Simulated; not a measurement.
# AlCu3 (Fm-3m): further runs

The runs below take AlCu3 through relaxation of cell and atoms, with PBEsol.

All numbers are computed with an electronic-structure code; they aren't measurements. Logs are shortened: lines on timing, memory, paths and dates and some standing lists are left out, and cuts for length are marked.

### 1 Starting point

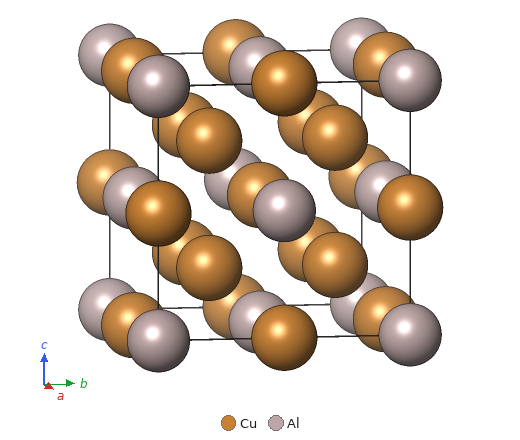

The structure, seen slightly off an axis (copper orange, aluminium light grey).

The cell comes from a database or a generator and needn't be the stable form of this composition.

### 2 Relaxation of cell and atoms, PBEsol

input.yaml

```yaml
crystal:
  lattice:
    - [0.0, 2.888010988, 2.888010988]
    - [2.888010988, 0.0, 2.888010988]
    - [2.888010988, 2.888010988, 0.0]
  atoms:
    - { symbol: Cu, position: [0.75, 0.75, 0.75] }
    - { symbol: Cu, position: [0.25, 0.25, 0.25] }
    - { symbol: Cu, position: [0.5, 0.5, 0.5] }
    - { symbol: Al, position: [0.0, 0.0, 0.0] }
hamiltonian:
  xc: pbesol
  pseudopotentials: { kind: paw }
kpoints:
  mp_grid: { grid: [8, 8, 8] }
scf:
  occupations: { method: fermi_dirac, width: 0.05 }
output:
  forces: true
  stress: true
  eigenvalues: true
relax:
  f_tol: 0.01
  max_steps: 40
  cell: { stress_tol: 0.05 }
```

Potentials or basis: built-in PAW.

Run with:

```console
> dft run input.yaml --threads 2 --pin off --max-ram 5632MiB --backend cpu --events-out ev --progress --plain --runs-dir out
```

The program printed:

```text
Warning: RAYON_NUM_THREADS=2 ignored (pool sized by the plan → 2); use --threads N
Engine: dft, x86_64-unknown-linux-gnu
Pseudopotentials: kind: paw
Pseudopotential: Cu, paw, valence charge 19, recommended cutoff 420 eV (normal), Cu.paw
Pseudopotential: Al, paw, valence charge 3, recommended cutoff 420 eV (normal), Al.paw
Functional definition: PBEsol
  exchange = pbesol_x
  correlation = pbesol_c
Crystal: 4 atoms, lattice volume = 48.176 Å³
Basis set: ecut = 420 eV, 941 PW (Γ), exchange–correlation on 60×60×60 points (8 copies of the dense FFT grid, shifted against one another)
Bands: 36, of which v1, the nominal top of the filled ones, is band 30 counted from 1 (29 counted from 0)
Symmetry: 48 space group operations
Space group: Fm-3m (ITA 225), of the structure as read, at distance tolerance 3.6e-5 Å
k-points: 29 of 512
Non-local potential: Cu, projectors of the file, l = 0: 3, l = 1: 2, l = 2: 3, l = 3: 1
Non-local potential: Al, projectors of the file, l = 0: 2, l = 1: 2, l = 2: 1
PAW form: soft (Blöchl's): semilocal exchange-correlation on the pseudo side does not see the compensation charge
PAW frozen core: Cu, regenerated for the run's functional, and the local potential with it (the file was generated under x = pbe(κ = 0.804, μ = 0.2195149727645171), c = pbe(β = 0.06672455060314922))
PAW frozen core: Al, regenerated for the run's functional, and the local potential with it (the file was generated under x = pbe(κ = 0.804, μ = 0.2195149727645171), c = pbe(β = 0.06672455060314922))
PAW one-centre angular grid: Cu, 590 points (default); XC on 64 Gauss nodes
PAW one-centre angular grid: Al, 110 points (default); XC on 64 Gauss nodes
Initial density: superposition of atomic densities (neutral atoms: chi_scale 0, normalization atom), corrected by the library's trained network
Initial wavefunctions: pseudopotential atomic-orbital guess
Functional: x = pbesol(κ = 0.804, μ = 0.12345679012345678), c = pbesol(β = 0.046)
SCF iter   1: F=—  HF=-20291.602800 eV  |F-HF|=—  |Δ(HF+E_count)|=         —  Δρ=1.34e-2  dr2=4.30e-2  ethr=1.77e-3  ⟨swp⟩=5.4  Hψ=3622  notcnv=0  defer=4
preconditioner: auto → none  [insulator: Δε(μ)=0.265 eV  Ē_g=8.850 eV  σ=0.050 eV  W_gap=0.87  n_scr=14 (ndim 8)  ℏωp=32.1 eV  f_vac=0.000  D(μ)=0.29/eV (n_scr^D=0)  ε∞_Penn≈14.2]
[... 51 lines left out ...]
SCF 4 converged in 8 iterations: F = -20291.592637 eV  dr2 = 1.23e-16
relax step   4: F+E_penalty+E_count = -20291.59263653 eV  Δ(F+E_penalty+E_count) = +9.934e-5 eV  max|allowed force component| = 6.361e-17 eV/Å  Δτ_max = 0.0000 Å  P = +0.002 GPa  Ω = 47.931 Å³  stress off target by 1.55e-3 GPa  SCF on the basis re-selected at this cell (its energy is not comparable with the rows above)  (8 SCF iters)
basis re-selected at this cell: Δ(F+E_penalty+E_count) = +9.934e-5 eV, ΔP = -0.001 GPa vs the last step (what re-selecting the basis moved, of the pressure what is left beyond the Pulay correction that the steps carried, after the strain that the cell walked since its last selection, with what the two solves' SCF thresholds leave and, on support functions, any second-order correction that the steps lacked; it is no measure of the basis error at this ecutwfc). This SCF's stress stands 1.55e-3 GPa from its target on what of the cell is left free (relax.cell.stress_tol is 5.00e-2 GPa) and its largest allowed force component is 6.36e-17 eV/Å (relax.f_tol is 1.00e-2 eV/Å): within both
SCF converged after 8 iterations
Free energy (F): -20291.592637 eV
Harris-Foulkes:  -20291.592637 eV  (|F-HF|=0.00e0)
Internal energy: -20291.589347 eV  (E = F + TS)
E sigma→0 (E₀):  -20291.590992 eV
Entropy (-TS):   -0.003290 eV (-0.822 meV/atom)
Fermi energy:    15.364937 eV
--- Per-component energies (eV) ---
  E_band       = -1152.492815
  E_kinetic    = 926.490400
  E_local      = -13859.434013  (includes V_loc(G=0)·N_el)
  E_nonlocal   = 1181.564292
  E_hartree    = 6162.286019
  E_xc         = -308.981170
  E_vxc        = -378.641847  (∫ρ·V_xc dr)
  E_paw        = -5331.059744  (= ΣΔE_a)
  E_vpaw       = -1347.044465  (= ΣTr[D̂ρ^β])
  E_aug_tail   = 0.000779  (compensation charges beyond the density's cutoff)
  E_ewald      = -9063.093655
  E_core_change = 0.637746  (= ΣΔE_core)
  E_smearing   = -0.003290  (= −TS)
  E_closure    = 0.000000  (closes the sum)
  Σ components = -20291.592637   (vs F -20291.592637, Δ=0.00e0)
--- Forces (eV/Å), atoms counted from 1 ---
  atom   1  Cu     0.00000000     0.00000000     0.00000000
  atom   2  Cu    -0.00000000    -0.00000000    -0.00000000
  atom   3  Cu     0.00000000    -0.00000000    -0.00000000
  atom   4  Al    -0.00000000     0.00000000    -0.00000000
  max |Σ_I F_I| component: 1.39e-17 eV/Å
--- Stress (GPa, compression-positive) ---
        0.001555       0.000000       0.000000
        0.000000       0.001555       0.000000
        0.000000       0.000000       0.001555
  P = ⅓ Tr σ = 0.0016 GPa (0.016 kbar)
--- Band table (eV; the first three rows and the last of 29) ---
  k-point 0: bands = ["-97.5257", "-97.5232", "-97.2151", "-55.0503", "-55.0503", "-55.0503", "-55.0419", "-55.0419", "-55.0419", "-54.7346", "-54.7346", "-54.7346", "4.6685", "10.6342", "10.6342", "10.7220", "10.7220", "10.7220", "11.5591", "11.5591", "11.5591", "12.6033", "12.6033", "12.6033", "12.7930", "12.7930", "12.9063", "12.9063", "19.1091", "19.1091", "19.1091", "19.5543", "19.5543", "19.5543", "20.5194", "21.8847"]
  k-point 1: bands = ["-97.5256", "-97.5233", "-97.2151", "-55.0506", "-55.0501", "-55.0501", "-55.0422", "-55.0422", "-55.0414", "-54.7348", "-54.7345", "-54.7345", "4.8861", "10.5958", "10.5958", "10.6318", "10.8547", "10.8547", "11.5414", "11.5414", "11.5553", "12.4423", "12.4896", "12.4896", "12.8474", "12.8474", "12.8934", "12.8934", "16.9367", "18.4925", "18.4925", "19.6854", "20.2128", "20.2128", "21.3640", "21.7186"]
  k-point 2: bands = ["-97.5253", "-97.5235", "-97.2152", "-55.0505", "-55.0495", "-55.0495", "-55.0431", "-55.0431", "-55.0413", "-54.7352", "-54.7342", "-54.7342", "5.5276", "10.3012", "10.6262", "10.6262", "11.0650", "11.0650", "11.3704", "11.5079", "11.5079", "12.1811", "12.2732", "12.2732", "12.8376", "12.8376", "12.9252", "12.9252", "14.8710", "18.0170", "18.0170", "19.3339", "19.7192", "19.7192", "21.2437", "22.5483"]
  k-point 28: bands = ["-97.5243", "-97.5243", "-97.2153", "-55.0565", "-55.0519", "-55.0471", "-55.0471", "-55.0377", "-55.0377", "-54.7351", "-54.7351", "-54.7328", "8.7525", "9.5785", "9.5785", "10.0888", "11.3973", "11.4358", "11.4727", "11.4727", "11.7358", "11.7358", "12.1619", "12.3010", "12.8361", "12.8361", "13.0021", "13.0156", "13.1853", "13.3982", "13.3982", "20.9552", "20.9552", "21.0403", "21.1283", "26.5505"]
--- Relaxed structure (3 steps of the walk, 3 accepted, 1 SCFs on fresh bases) ---
  F+E_penalty+E_count = -20291.59263653 eV   max|allowed force component| = 6.361e-17 eV/Å   (the final SCF, on the basis selected at the relaxed cell)
  cell:  # Å, volume = 47.9315 Å³
    - [1.1146126321959105e-34, 2.883125843799326, 2.883125843799326]
    - [2.883125843799326, 7.961518801399366e-35, 2.883125843799326]
    - [2.883125843799326, 2.883125843799326, 2.6750703172701853e-34]
  atoms:
    - { symbol: Cu, position: [0.75, 0.75, 0.75] }
    - { symbol: Cu, position: [0.25, 0.25, 0.25] }
    - { symbol: Cu, position: [0.5, 0.5, 0.5] }
    - { symbol: Al, position: [-1.295969450452161e-35, 1.5825154595973623e-35, 8.053679499459827e-36] }
```

It took 8.9 s on 2 threads of Intel Xeon Platinum 8375C at 2.90GHz (Ice Lake), shared host; peak memory 0.4 GiB.

What came out:

```yaml
Free_energy: -20291.5926 eV
Relaxed_volume: 11.98 Å³/atom
Relaxed_cell: a = 4.077 Å, b = 4.077 Å, c = 4.077 Å, α = 60.00°, β = 60.00°, γ = 60.00°
Space_group_after_relaxing: Fm-3m (No. 225)
Energy_gained_by_relaxing: 0.2 meV/atom
Ionic_steps: 4
Pressure_after_relaxing: 0.0 GPa
Band_gap_on_the_k_mesh: none (metal or under the smearing width)
```

The path:
| step | energy change (eV) | largest force (eV/Å) | volume (Å³) |
| --- | --- | --- | --- |
| 1 | 0.0000 | 0.0000 | 48.18 |
| 2 | -0.0006 | 0.0000 | 48.03 |
| 3 | -0.0007 | 0.0000 | 47.93 |
| 4 | -0.0006 | 0.0000 | 47.93 |

Final structure:
```
Cu Al
1.0
     0.00000    2.88313    2.88313
     2.88313    0.00000    2.88313
     2.88313    2.88313    0.00000
Cu Al
3 1
Direct
  0.75000 0.75000 0.75000
  0.25000 0.25000 0.25000
  0.50000 0.50000 0.50000
  0.00000 0.00000 0.00000
```

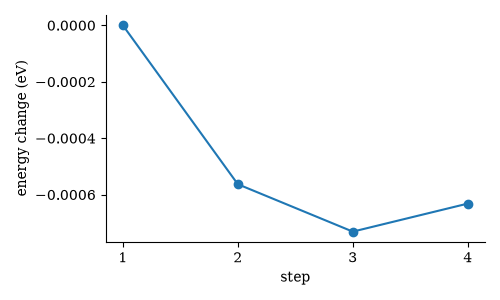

Energy along the run.

Caveat: the plane-wave basis is chosen anew once the cell has moved, so the energies of steps on either side of that aren't comparable.

### 3 Relaxation of cell and atoms, PBEsol, target pressure 2 GPa, at which the enthalpy is minimised

Edit input.yaml of step 2 so:

```diff
@@ -24,2 +24,2 @@
   max_steps: 40
-  cell: { stress_tol: 0.05 }
+  cell: { stress_tol: 0.05, p_target: 2.0 }
```

Potentials or basis: built-in PAW.

Run with:

```console
> dft run input.yaml --threads 2 --pin off --max-ram 5632MiB --backend cpu --events-out ev --progress --plain --runs-dir out
```

The program printed:

```text
Warning: RAYON_NUM_THREADS=2 ignored (pool sized by the plan → 2); use --threads N
[... 7 set-up lines as earlier in the session ...]
Crystal: 4 atoms, lattice volume = 48.176 Å³
Basis set: ecut = 420 eV, 941 PW (Γ), exchange–correlation on 60×60×60 points (8 copies of the dense FFT grid, shifted against one another)
Bands: 36, of which v1, the nominal top of the filled ones, is band 30 counted from 1 (29 counted from 0)
[... 2 set-up lines as earlier in the session ...]
k-points: 29 of 512
[... 10 set-up lines as earlier in the session ...]
SCF iter   1: F=—  HF=-20291.602800 eV  |F-HF|=—  |Δ(HF+E_count)|=         —  Δρ=1.34e-2  dr2=4.30e-2  ethr=1.77e-3  ⟨swp⟩=5.4  Hψ=3622  notcnv=0  defer=4
preconditioner: auto → none  [insulator: Δε(μ)=0.265 eV  Ē_g=8.850 eV  σ=0.050 eV  W_gap=0.87  n_scr=14 (ndim 8)  ℏωp=32.1 eV  f_vac=0.000  D(μ)=0.29/eV (n_scr^D=0)  ε∞_Penn≈14.2]
[... 57 lines left out ...]
  E_kinetic    = 927.284868
  E_local      = -13793.652479  (includes V_loc(G=0)·N_el)
  E_nonlocal   = 1181.193604
  E_hartree    = 6135.457283
  E_xc         = -309.471620
  E_vxc        = -379.287649  (∫ρ·V_xc dr)
  E_paw        = -5330.609139  (= ΣΔE_a)
  E_vpaw       = -1346.166870  (= ΣTr[D̂ρ^β])
  E_aug_tail   = 0.000745  (compensation charges beyond the density's cutoff)
  E_ewald      = -9102.426452
  E_core_change = 0.637746  (= ΣΔE_core)
  E_smearing   = -0.003232  (= −TS)
  E_closure    = 0.000000  (closes the sum)
  Σ components = -20291.588675   (vs F -20291.588675, Δ=0.00e0)
--- Forces (eV/Å), atoms counted from 1 ---
  atom   1  Cu     0.00000000    -0.00000000     0.00000000
  atom   2  Cu    -0.00000000     0.00000000    -0.00000000
  atom   3  Cu     0.00000000    -0.00000000     0.00000000
  atom   4  Al     0.00000000     0.00000000     0.00000000
  max |Σ_I F_I| component: 6.99e-29 eV/Å
--- Stress (GPa, compression-positive) ---
        2.043143       0.000000      -0.000000
        0.000000       2.043143       0.000000
       -0.000000       0.000000       2.043143
  P = ⅓ Tr σ = 2.0431 GPa (20.431 kbar)
--- Band table (eV; the first three rows and the last of 29) ---
  k-point 0: bands = ["-97.3084", "-97.3058", "-96.9957", "-54.8333", "-54.8333", "-54.8333", "-54.8245", "-54.8245", "-54.8245", "-54.5151", "-54.5151", "-54.5151", "4.8207", "10.8165", "10.8165", "10.9117", "10.9117", "10.9117", "11.7602", "11.7602", "11.7602", "12.8270", "12.8270", "12.8270", "13.0229", "13.0229", "13.1352", "13.1352", "19.3801", "19.3801", "19.3801", "19.8554", "19.8554", "19.8554", "20.8856", "22.2448"]
  k-point 1: bands = ["-97.3083", "-97.3058", "-96.9957", "-54.8337", "-54.8331", "-54.8331", "-54.8248", "-54.8248", "-54.8240", "-54.5153", "-54.5149", "-54.5149", "5.0404", "10.7796", "10.7796", "10.8211", "11.0447", "11.0447", "11.7422", "11.7422", "11.7562", "12.6637", "12.7117", "12.7117", "13.0775", "13.0775", "13.1222", "13.1222", "17.2086", "18.7694", "18.7694", "20.0078", "20.5081", "20.5081", "21.6953", "22.0169"]
  k-point 2: bands = ["-97.3080", "-97.3061", "-96.9958", "-54.8336", "-54.8326", "-54.8326", "-54.8257", "-54.8257", "-54.8238", "-54.5157", "-54.5146", "-54.5146", "5.6878", "10.4903", "10.8112", "10.8112", "11.2582", "11.2582", "11.5687", "11.7082", "11.7082", "12.3989", "12.4911", "12.4911", "13.0659", "13.0659", "13.1557", "13.1557", "15.1266", "18.2912", "18.2912", "19.6577", "20.0072", "20.0072", "21.5712", "22.8526"]
  k-point 28: bands = ["-97.3069", "-97.3069", "-96.9960", "-54.8400", "-54.8351", "-54.8300", "-54.8300", "-54.8200", "-54.8200", "-54.5156", "-54.5156", "-54.5131", "8.9396", "9.7599", "9.7599", "10.2751", "11.5969", "11.6362", "11.6731", "11.6731", "11.9431", "11.9431", "12.3785", "12.5175", "13.0647", "13.0647", "13.2332", "13.2452", "13.4210", "13.6374", "13.6374", "21.2610", "21.2610", "21.3560", "21.4504", "26.8796"]
--- Relaxed structure (3 steps of the walk, 3 accepted, 1 SCFs on fresh bases) ---
  F+E_penalty+E_count = -20291.58867539 eV   max|allowed force component| = 3.238e-17 eV/Å   (the final SCF, on the basis selected at the relaxed cell)
  cell:  # Å, volume = 47.3128 Å³
    - [-9.760822050515617e-34, 2.8706674729988597, 2.8706674729988597]
    - [2.8706674729988597, 1.9107645123358462e-34, 2.8706674729988597]
    - [2.8706674729988597, 2.8706674729988597, -2.8502237309009713e-34]
  atoms:
    - { symbol: Cu, position: [0.7500000000000001, 0.7500000000000001, 0.7500000000000001] }
    - { symbol: Cu, position: [0.25, 0.25, 0.25] }
    - { symbol: Cu, position: [0.5, 0.5, 0.5] }
    - { symbol: Al, position: [-2.659233796991453e-35, 3.25620464937729e-35, 1.4674628953193652e-35] }
```

Run time: 9.2 s. Hardware: 2 threads of Intel Xeon Platinum 8375C at 2.90GHz (Ice Lake), shared host; peak memory 0.4 GiB.

What came out:

| Property | Result |
| --- | --- |
| Free energy | -20291.5887 eV |
| Relaxed volume | 11.83 Å³/atom |
| Relaxed cell | a = 4.060 Å, b = 4.060 Å, c = 4.060 Å, α = 60.00°, β = 60.00°, γ = 60.00° |
| Space group after relaxing | Fm-3m (No. 225) |
| Energy change on relaxing (the enthalpy is what falls) | +0.8 meV/atom |
| Ionic steps | 4 |
| Pressure after relaxing | 2.0 GPa |
| Band gap on the k mesh | none (metal or under the smearing width) |

Step by step:
```tsv
step	energy change (eV)	largest force (eV/Å)	volume (Å³)
1	0.0000	0.0000	48.18
2	-0.0002	0.0000	47.67
3	0.0028	0.0000	47.31
4	0.0033	0.0000	47.31
```

Final structure:
```yaml
crystal:
  lattice:
    - [0.00000, 2.87067, 2.87067]
    - [2.87067, 0.00000, 2.87067]
    - [2.87067, 2.87067, 0.00000]
  atoms:
    - { symbol: Cu, position: [0.75000, 0.75000, 0.75000] }
    - { symbol: Cu, position: [0.25000, 0.25000, 0.25000] }
    - { symbol: Cu, position: [0.50000, 0.50000, 0.50000] }
    - { symbol: Al, position: [0.00000, 0.00000, 0.00000] }
```

Levels at points of the mesh, in eV from the Fermi level:
| k point | band 26 | band 27 | band 28 | band 29 | band 30 | band 31 | band 32 | band 33 | band 34 | band 35 |
| --- | --- | --- | --- | --- | --- | --- | --- | --- | --- | --- |
| (0.00, 0.00, 0.00) | -2.60 | -2.49 | -2.49 | 3.76 | 3.76 | 3.76 | 4.23 | 4.23 | 4.23 | 5.26 |
| (0.00, 0.00, -0.50) | -2.60 | -2.44 | -2.44 | -2.15 | 2.66 | 2.66 | 2.98 | 2.98 | 3.70 | 5.63 |
| (0.00, -0.50, -0.50) | -2.35 | -2.35 | -2.31 | -2.24 | -2.24 | -2.10 | 2.02 | 2.44 | 10.94 | 10.94 |

Caveat: the plane-wave basis is chosen anew once the cell has moved, so the energies of steps on either side of that aren't comparable. Zero-point motion and thermal expansion aren't in these numbers.
